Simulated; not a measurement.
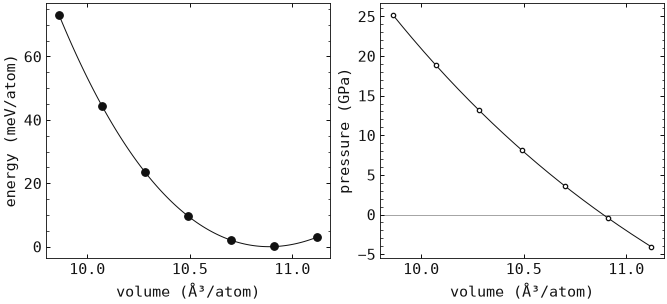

The figure shows the energy and pressure against volume for Ni, space group Fm-3m (No. 225).

Cell as given: a = 2.457 Å, b = 2.457 Å, c = 2.457 Å, α = 60.00°, β = 60.00°, γ = 60.00°; 1 atom.

Calculation: plane-wave DFT, collinear spins; energies at scaled volumes of the given cell, shape and fractions fixed, counted from the fit's minimum, third-order Birch-Murnaghan fit. Level: PBE, collinear spin.

k mesh 13×13×13; occupations Fermi–Dirac; smearing width 0.05 eV; potentials built-in PAW; wave cutoff 420 eV; density cutoff 1680 eV.

What equilibrium volume and bulk modulus follow from the curve?

Answer. A third-order Birch–Murnaghan fit gives V0 = 10.89 Å³/atom, B0 = 200 GPa and B′ = 4.8.

Read off the course of the pressure.

Answer. It falls from 25.17 GPa at volume 9.86 Å³/atom to −4.06 GPa at 11.12 Å³/atom, and changes sign near 10.89 Å³/atom.

The PBE equation of state behind this took 12 s of wall time on 2 threads of Arm Neoverse V2. The host was shared, and the program was a development build.
